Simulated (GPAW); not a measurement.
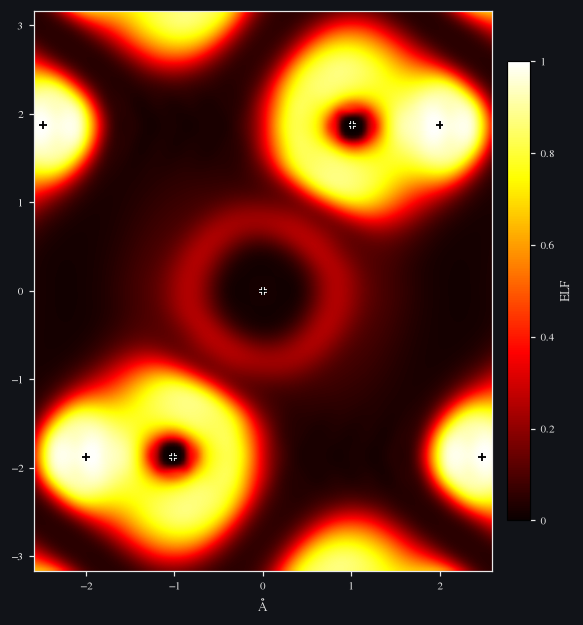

The electron localisation function on a plane through atoms (crosses mark nuclei in the plane).

Method: Kohn-Sham DFT of a periodic cell, PBE, GPAW PAW data sets (gpaw-data 1.2.1) (GPAW).

Candidates:
A. Au, a = 2.82 Å, b = 5.11 Å, c = 4.89 Å, α = 90.00°, β = 90.00°, γ = 90.00°. Space group Cmcm; a cell that goes back to a database of computed crystals (as listed there, or changed since), not necessarily the ambient phase; computed pressure about 5 GPa in this cell.
B. MnH$_{2}$O$_{2}$, a = 3.25 Å, b = 3.25 Å, c = 4.48 Å, α = 90.00°, β = 90.00°, γ = 120.00°. Space group P-3m1; not relaxed (largest force 1.3 eV/Å); computed pressure about 13 GPa in this cell; spin-polarised.
C. Al$_{2}$O$_{3}$, a = 4.80 Å, b = 4.80 Å, c = 13.39 Å, α = 90.00°, β = 90.00°, γ = 120.00°. Space group R-3; a cell that goes back to a database of computed crystals (as listed there, or changed since), not necessarily the ambient phase; not relaxed (largest force 0.3 eV/Å); computed pressure about 10 GPa in this cell.

Which candidate gave the map?

Answer. Candidate B: MnH$_{2}$O$_{2}$ on the (110) plane of the conventional cell, which holds Mn, O and H. O–H (0.99 Å): the ELF climbs to about 1 towards the hydrogen, as it does in any bond to H: a covalent bond by its length. Mn–O (2.13 Å): the ELF peaks at about 0.85 in the valence shell of O, 0.6 Å from its nucleus, and is about 0.20 at the midpoint (no localised pair shows between them).

Run times: 3 timed runs behind this (PBE single point; inputs of 2 to 10 atoms) needed 2.7 to 7.2 min of wall time each, on one thread of Arm Neoverse V2 or Intel Xeon at 2.7 GHz. The hosts were shared with other jobs, which can slow a run.
